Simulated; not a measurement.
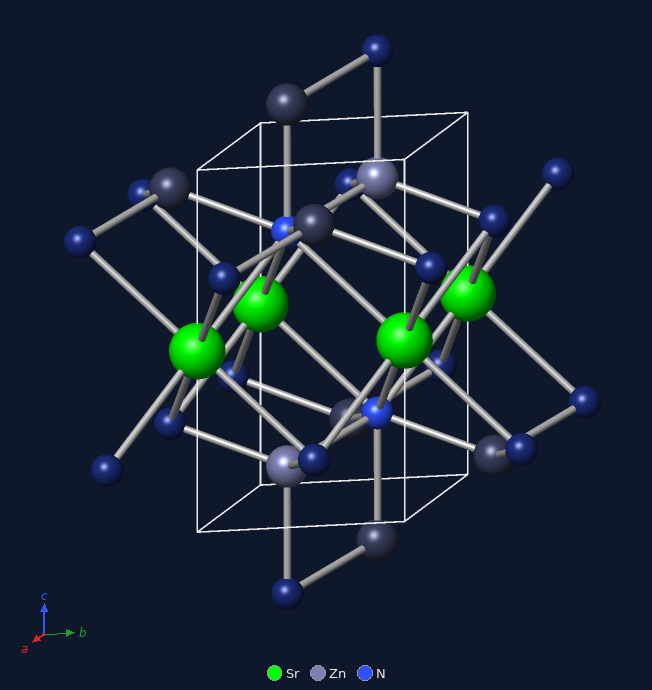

View slightly off an axis, drawn as a ball-and-stick model. The parallelepiped is the unit cell. Bonded atoms from the next cells complete the picture, in fainter colours.

SrZn$_{2}$N$_{2}$, a = 3.527 Å, b = 3.548 Å, c = 6.224 Å, α = 90.00°, β = 90.00°, γ = 119.81°. Strictly the space group is C2/m (No. 12, within 0.01 Å). It is a distorted form of a primitive hexagonal structure, space group P-3m1 (No. 164) within 0.25 Å: CaAl₂Si₂ type. The model was built from a structure listed in the Materials Project. The cell was then strained or its atoms displaced on purpose. A calculation with the program used it as input.

This one geometry was computed with an electronic-structure code (DFT, plane waves, PAW) at three levels of theory: HSE06, r2SCAN and PBE. It was relaxed with r2SCAN and then strained.

### Which level gives the highest pressure at this volume, and what does that say about its equilibrium volume?

Highest: PBE (2.6 GPa), which points to the largest equilibrium volume. Lowest, with the smallest volume: HSE06 (-0.5 GPa) and r2SCAN (-0.9 GPa). Levels within 0.5 GPa of each other can't be told apart.

### How does the band gap change with the level of theory?

PBE: a gap of 0.52 eV, direct; r2SCAN: a gap of 0.90 eV, direct; HSE06: a gap of 1.61 eV, direct.

### Collect the results in a table.

| level | cutoff (eV) | k-mesh of the run's cell | gap (eV) | pressure (GPa) |
| --- | --- | --- | --- | --- |
| HSE06 | 420 | 6×6×2 | 1.61 | -0.5 |
| r2SCAN | 500 | 12×12×4 | 0.90 | -0.9 |
| PBE | 420 | 12×12×4 | 0.52 | 2.6 |

Gaps are taken on the k-mesh, the band path or extra points of each run.

Wall time of the runs with 5 atoms in the input: PBE single point, 5.6 s; r2SCAN single point, 13 s; HSE06 single point, 41 s. They ran on 4 threads of Arm Neoverse V1. Launch command: `dft run input.yaml --threads 4 --pin off --max-ram 4608MiB --backend cpu --events-out ev --progress --plain --runs-dir out`. Each time covers all that its run computed. The hosts were shared, so the times are rough. The program was a development build.
